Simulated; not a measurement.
# Calculations on ZrNi

Part 1: Relaxation

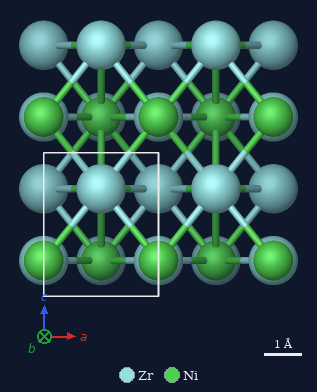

A crystal of ZrNi (set up in Cmcm), before the relaxation. Style: ball-and-stick. Shown: the conventional cell (2 times the calculation's cell), repeated 2 × 1 × 2 with one cell outlined, along the b axis. Lengths and directions refer to the drawn axes.

Case: volume × 0.91, shape and atoms relaxed.

These are results of an electronic-structure code, DFT PBEsol, scalar-relativistic, plane waves, PAW, not measurements.

Input
```yaml
crystal:
  lattice:
    - [1.5677816378, -4.7833170178, 0.0]
    - [1.5677816378, 4.7833170178, 0.0]
    - [0.0, 0.0, 3.920685477]
  atoms:
    - { symbol: Zr, position: [0.6401653537, 0.3598346463, 0.25] }
    - { symbol: Zr, position: [0.3598346463, 0.6401653537, 0.75] }
    - { symbol: Ni, position: [0.9166909015, 0.0833090985, 0.25] }
    - { symbol: Ni, position: [0.0833090985, 0.9166909015, 0.75] }
basis:
  ecutwfc: 420
kpoints:
  mp_grid: { grid: [14, 14, 10] }
hamiltonian:
  xc: pbesol
scf:
  occupations: { method: gaussian, width: 0.1 }
output:
  forces: true
  stress: true
  eigenvalues: true
relax:
  adjacent_minimum: "off"
  f_tol: 0.01
  max_steps: 30
  cell: { stress_tol: 0.1, fix: [volume] }
```

Command:
```bash
dft run input.yaml --threads 1 --pin off --max-ram 2560MiB --backend cpu --events-out ev --progress --plain --runs-dir out
```

Question: Predict the outcome.

Answer: The energy falls by 1.4 meV per cell of the calculation in 3 accepted moves (4 points after the start). Largest force component: 0.11 eV/Å at the start, 0.001 eV/Å at the end. The pressure goes from 17.37 to 17.13 GPa. At 1 point the geometry stayed and the basis and grid were re-selected for the new cell (energy shift of less than 0.05 meV per cell of the calculation at most each time). The largest moves relative to the cell, 0.007 Å, are those of Zr1 and Zr2. Zr1 goes along −b. Largest moves by element: Zr 0.007 Å, Ni 0.001 Å. The drawn cell changes at constant volume: a 3.136 → 3.120 Å (−0.5 %), b 9.567 → 9.572 Å (+0.1 %), c 3.921 → 3.937 Å (+0.4 %). Near-neighbour distances that change, for instance: Zr1–Zr2 3.322 → 3.339 Å, Zr1–Zr1 3.136 → 3.120 Å, Ni3–Ni4 2.527 → 2.534 Å, Zr1–Zr2 (another image) 3.274 → 3.267 Å. The space group stays Cmcm (No. 63). Cost: 3.3 min on 1 thread of Arm Neoverse V1 (shared host), peak memory 0.79 GiB.

Step by step:

| step | E − E(0), meV/atom | largest force component, eV/Å | pressure, GPa | note |
| --- | --- | --- | --- | --- |
| 0 | 0.00 | 0.1086 | 17.37 |  |
| 1 | -0.09 | 0.1106 | 17.02 |  |
| 2 | -0.32 | 0.0075 | 17.15 |  |
| 3 | -0.34 | 0.0010 | 17.13 |  |
| 4 | -0.34 | 0.0010 | 17.13 | same geometry, new basis |

Limits of the set-up: an element that often carries a moment was run without spin polarisation.

Part 2: Relaxation

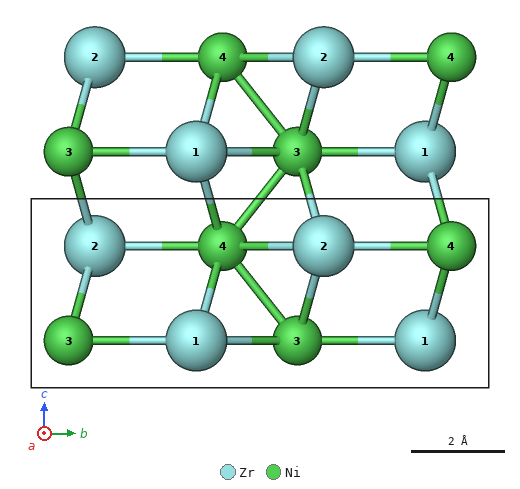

Starting structure of crystalline ZrNi (set up in Cmcm). The picture is a ball-and-stick view of the conventional cell (2 times the calculation's cell), repeated 1 × 1 × 2 with one cell outlined, seen along the a axis. Lengths and directions refer to the drawn axes.

Computed with DFT PBEsol, scalar-relativistic, plane waves, PAW.

The input:
```yaml
crystal:
  lattice:
    - [1.634, -4.9685, 0.0]
    - [1.634, 4.9685, 0.0]
    - [0.0, 0.0, 4.101]
  atoms:
    - { symbol: Zr, position: [0.6391, 0.3609, 0.25] }
    - { symbol: Zr, position: [0.3609, 0.6391, 0.75] }
    - { symbol: Ni, position: [0.9183, 0.0817, 0.25] }
    - { symbol: Ni, position: [0.0817, 0.9183, 0.75] }
basis:
  ecutwfc: 420
kpoints:
  mp_grid: { grid: [14, 14, 10] }
hamiltonian:
  xc: pbesol
scf:
  occupations: { method: gaussian, width: 0.1 }
output:
  forces: true
  stress: true
  eigenvalues: true
relax:
  adjacent_minimum: "off"
  f_tol: 0.005
  max_steps: 80
  cell: { stress_tol: 0.05 }
```

Launched with:
```bash
dft run input.yaml --threads 1 --pin off --max-ram 2560MiB --backend cpu --events-out ev --progress --plain --runs-dir out
```

Where does the relaxation end?

Answer. The energy falls by 31.6 meV per cell of the calculation in 5 accepted moves (6 points after the start). The largest force component goes from 0.1 to 0.00031 eV/Å. Pressure: −4.45 GPa at the start and 0.00 GPa at the end. At 1 point the geometry stayed and the basis and grid were re-selected for the new cell (energy shift of 0.4 meV per cell of the calculation at most each time). The largest moves relative to the cell, 0.011 Å, are those of Ni3 and Ni4. Ni3 goes along +b. Largest moves by element: Ni 0.011 Å, Zr 0.002 Å. Cell: a 3.268 → 3.254 Å (−0.4 %), b 9.937 → 9.877 Å (−0.6 %), c 4.101 → 4.021 Å (−1.9 %). Volume −3.0 %. Some distances before and after: Zr1–Zr2 3.442 → 3.401 Å, Zr1–Ni4 2.683 → 2.645 Å, Zr1–Zr2 (another image) 3.425 → 3.393 Å, Zr1–Ni3 2.774 → 2.749 Å. The space group stays Cmcm (No. 63).

The end point in the same view:

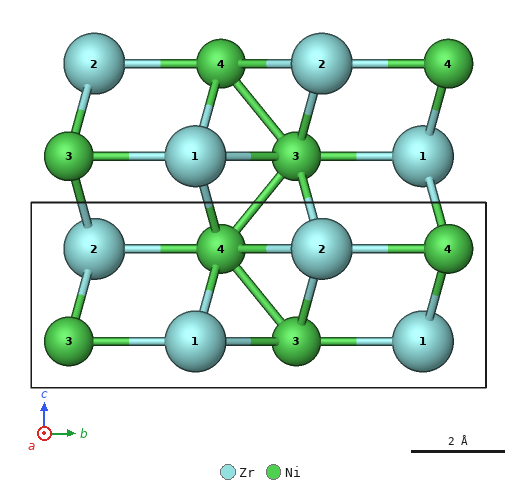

Limits of the set-up: an element that often carries a moment was run without spin polarisation.

Part 3: A change

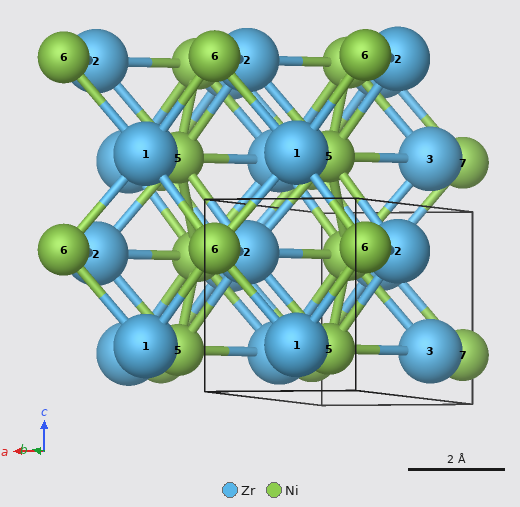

Reference structure: solid ZrNi (set up in Cmcm). The picture is a ball-and-stick view of the cell of the calculation, repeated 2 × 1 × 2 with one cell outlined, seen from a free direction.

These are results of an electronic-structure code, DFT PBEsol, scalar-relativistic, plane waves, PAW, not measurements. Set-up: plane-wave cutoff 420 eV; k-point mesh 12 × 4 × 10; occupations gaussian; smearing width 0.1 eV; no spin polarisation.

The variant: The cell is strained by +1.0 % roughly along [1 0 1], −1.0 % roughly along [1 0 −1], none along the third axis (volume 0.0 %). The atoms are relaxed in that cell.

What does the calculation give for the changed structure?

Answer. It costs 1.4 meV per atom. Pressure: 0.0 GPa before, 0.0 GPa after. The principal stresses (compression positive) are 1.4 GPa along [3 0 −2], −1.3 GPa along [1 0 1], none along the third axis. The drawn cell changes at constant volume: a unchanged at 3.254 Å, b unchanged at 9.877 Å, c 4.021 → 4.022 Å (0.0 %), β 90.0° → 88.9°. No atom moves by more than 0.005 Å relative to the cell. Some distances before and after: Ni–Zr 2.645 → 2.620 to 2.670 Å. The space group (tolerance 0.01 Å) goes from Cmcm (No. 63) to C2/c (No. 15).

Limits of the set-up: an element that often carries a moment was run without spin polarisation.

Part 4: Series

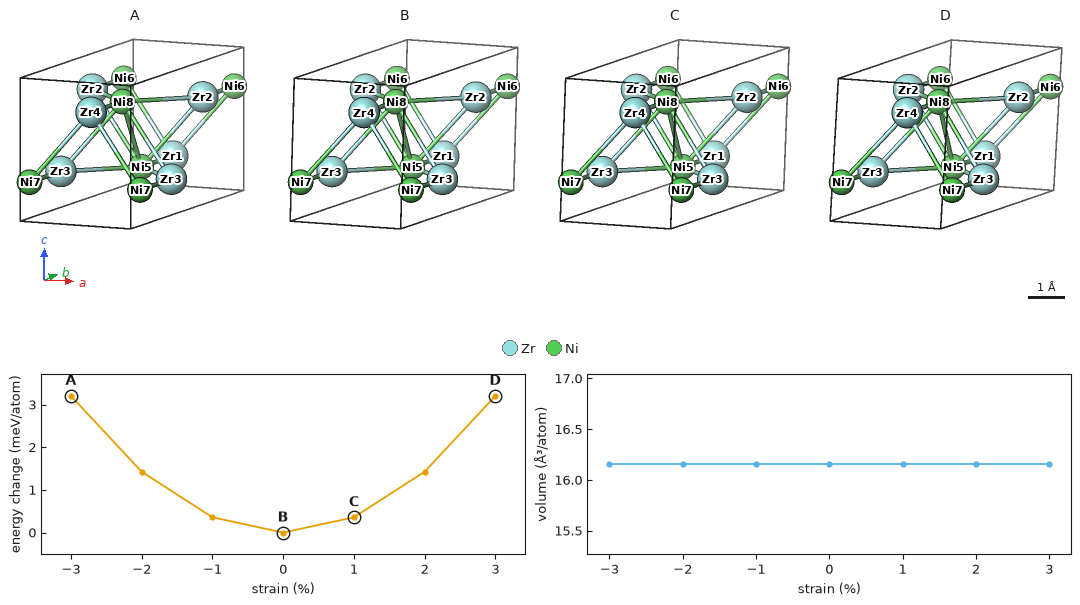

Members of a series of calculations on solid ZrNi (set up in Cmcm), marked on the first curve. The picture is a ball-and-stick view of the cell of the calculation, seen slightly off an axis.

Theory: DFT PBEsol, scalar-relativistic, plane waves, PAW. Settings: plane-wave cutoff 420 eV; k-point mesh 12 × 4 × 10; occupations gaussian; smearing width 0.1 eV; no spin polarisation.

### Which kind of strain is it, and how does the structure respond?

Shear of c along a, cell held, atoms relaxed. A (strain −3.0 %): energy change 3.2 meV/atom, volume 16.15 Å³ per atom. B (strain 0.0 %): energy change 0.0 meV/atom, volume 16.15 Å³ per atom. C (strain 1.0 %): energy change 0.4 meV/atom, volume 16.15 Å³ per atom. D (strain 3.0 %): energy change 3.2 meV/atom, volume 16.15 Å³ per atom. The rest compares A with D. The drawn cell changes at constant volume: a unchanged at 3.254 Å, b unchanged at 9.877 Å, c unchanged at 4.023 Å, β 91.7° → 88.3°. Among the bonded contacts that change: Ni–Zr 2.683 → 2.608 Å, Ni–Zr 2.608 → 2.683 Å.

Limits of the set-up: an element that often carries a moment was run without spin polarisation.
